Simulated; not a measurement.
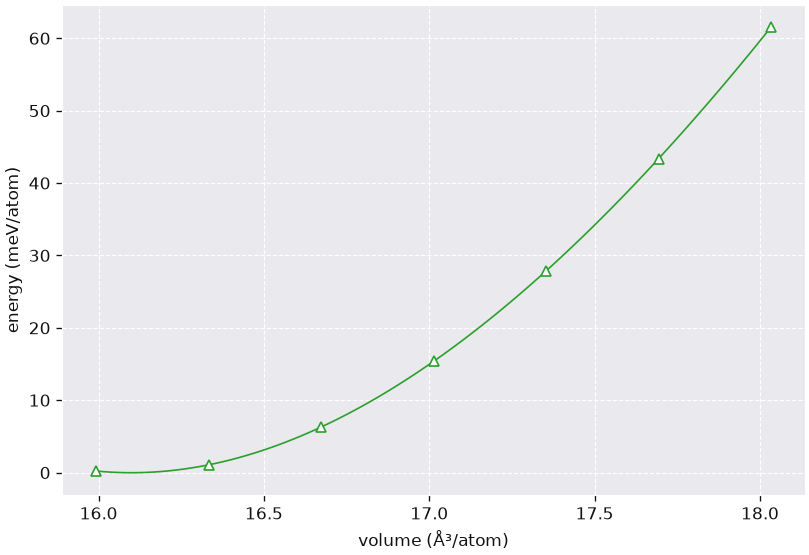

The picture above shows the energy against volume.

Method: all-electron LAPW DFT, collinear spins; energies at scaled volumes of the given cell, shape and fractions fixed, counted from the fit's minimum, third-order Birch-Murnaghan fit. Level: r2SCAN, collinear spin.

For which of these solids was it computed?
A. MnSe, F-43m (No. 216)
B. EuO, Fm-3m (No. 225)
C. TiCo, Pm-3m (No. 221)

B, EuO: energy from 0.24 meV/atom to 61.56 meV/atom, V0 16.1 Å³/atom, B0 106 GPa. The others give: TiCo, energy from 0.14 meV/atom to 30.10 meV/atom, V0 13.37 Å³/atom, B0 157 GPa; MnSe, energy from 0.16 meV/atom to 63.94 meV/atom, V0 25.96 Å³/atom, B0 55.8 GPa.

For TiCo, limits of the calculation: the program warns: seeded moment not kept.

Timing: 3 timed runs behind this (r2SCAN equation of state) needed 77 s to 3.1 min of wall time each, on 2 threads of AMD EPYC 9R45 (Zen 5) or Intel Xeon Platinum 8488C (Sapphire Rapids). Shared hosts; development build.
